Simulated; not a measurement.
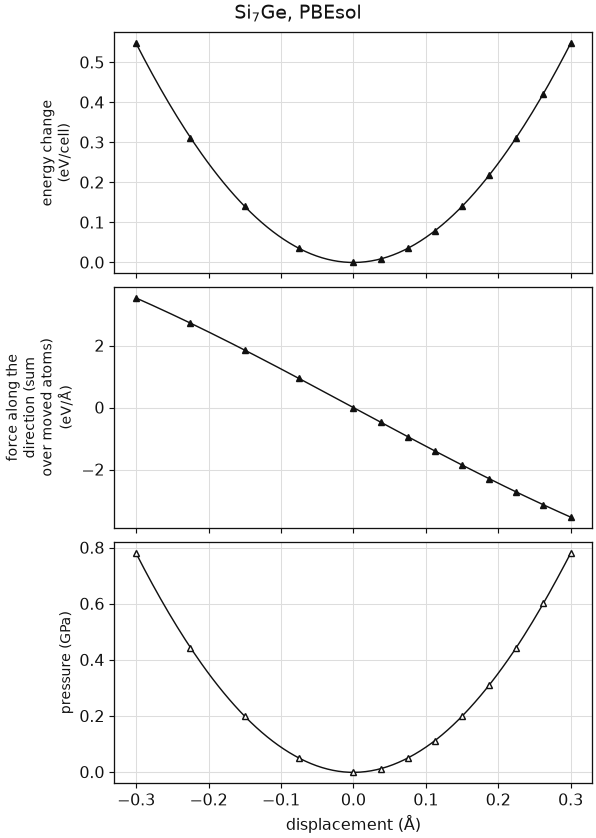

The picture above shows the energy change, force along the direction (sum over moved atoms) and pressure against displacement for Si₇Ge, space group P-43m (No. 215).

The given structure:
```xyz
8
Lattice="5.4592 0.0000 0.0000 0.0000 5.4592 0.0000 0.0000 0.0000 5.4592" Properties=species:S:1:pos:R:3 pbc="T T T"
Si    1.3790    1.3790    1.3790
Si    0.0000    2.7296    2.7296
Si    2.7296    2.7296    0.0000
Si    2.7296    0.0000    2.7296
Si    4.0802    1.3790    4.0802
Si    4.0802    4.0802    1.3790
Si    1.3790    4.0802    4.0802
Ge    0.0000    0.0000    0.0000
```

Calculation: all atoms of one element of a crystal moved along a line, all else fixed, by plane-wave density functional theory with PAW datasets, free energies less that of the undisturbed cell, pressure positive in compression; scalar-relativistic. Level: PBEsol, no spin polarisation.

- wave cutoff: 420 eV
- k mesh: 6×6×6
- occupations: Gaussian
- smearing width: 0.03 eV
- k shift: (0, 0, 0) (mesh steps)
- start: relaxed
- moved element: Si
- direction: (0, 0, 1) (Cartesian unit vector)

The points at displacement −0.225, −0.075, 0.15 and 0.3 follow from computed ones by symmetry.

> Does the undistorted structure sit at the bottom of the curve?

Yes: the energy rises on both sides of the starting structure, which is therefore a minimum along this path.

> Read off the course of the force along the direction (sum over moved atoms).

It falls from 3.54 eV/Å at displacement −0.3000 Å to −3.54 eV/Å at 0.3000 Å, and changes sign near 0.000 Å.

> What does the pressure do across the range?

It goes from 0.780 GPa at displacement −0.3000 Å to 0.780 GPa at 0.3000 Å, not monotonically, with a low of −0.001 GPa at 0.0000 Å.

Timing: 9 of the runs behind this (PBEsol single point; inputs of 8 atoms) took 5.3 to 7 s of wall time each (median 5.5 s), on 2 threads of Intel Xeon 6975P-C (Granite Rapids) or Intel Xeon Platinum 8259CL (Skylake/Cascade Lake). Launch command: `dft run input.yaml --threads 2 --pin off --max-ram 5120MiB --backend cpu --events-out ev --progress --plain --runs-dir out`. The hosts were shared with other jobs. The program was a development build.
